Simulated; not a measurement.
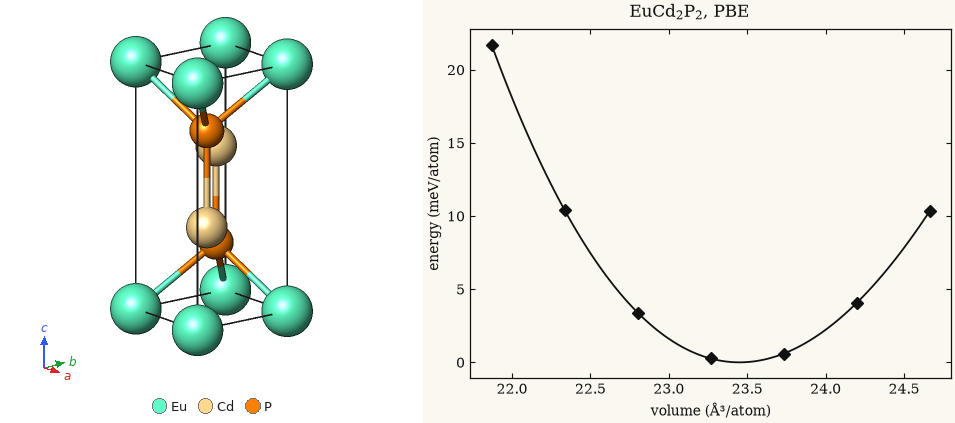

How it was computed, with an electronic-structure code: plane-wave DFT, collinear spins; energies at scaled volumes of the given cell, shape and fractions fixed, counted from the fit's minimum, third-order Birch-Murnaghan fit. Level: PBE, collinear spin.

```
       setting        value
        k mesh        7×7×4
   occupations  Fermi–Dirac
smearing width      0.05 eV
    potentials   built-in PAW
   wave cutoff       420 eV
density cutoff      1680 eV
```

Structure:
```cif
data_structure
_symmetry_space_group_name_H-M 'P 1'
_symmetry_Int_Tables_number 1
_cell_length_a 4.3397
_cell_length_b 4.3397
_cell_length_c 7.1326
_cell_angle_alpha 90.000
_cell_angle_beta 90.000
_cell_angle_gamma 120.000
_cell_volume 116.33
loop_
_atom_site_label
_atom_site_type_symbol
_atom_site_fract_x
_atom_site_fract_y
_atom_site_fract_z
_atom_site_occupancy
Eu1 Eu 0.00000 0.00000 0.00000 1
Cd1 Cd 0.33333 0.66667 0.63841 1
Cd2 Cd 0.66667 0.33333 0.36159 1
P1 P 0.33333 0.66667 0.24703 1
P2 P 0.66667 0.33333 0.75297 1
```

Caption: Energy against volume for EuCd₂P₂, space group P-3m1 (No. 164). The conventional cell is drawn beside the plot.

A third-order Birch–Murnaghan fit gives V0 = 23.45 Å³/atom, B0 = 57.7 GPa and B′ = 4.3. The energy is 21.67 meV/atom at volume 21.87 Å³/atom and 10.32 meV/atom at 24.66 Å³/atom; the lowest computed point is at volume 23.27 Å³/atom (0.27 meV/atom), and no other minimum shows.

Note: the atomic fractions, and in a volume scan the shape, are frozen while scaling, which makes layered, chain and framework solids too stiff.

Run time: the PBE equation of state behind this (5 atoms in its input) took 2 min (wall time) on 2 threads of Arm Neoverse V1. The host was shared, so the time is rough. The program was a development build.
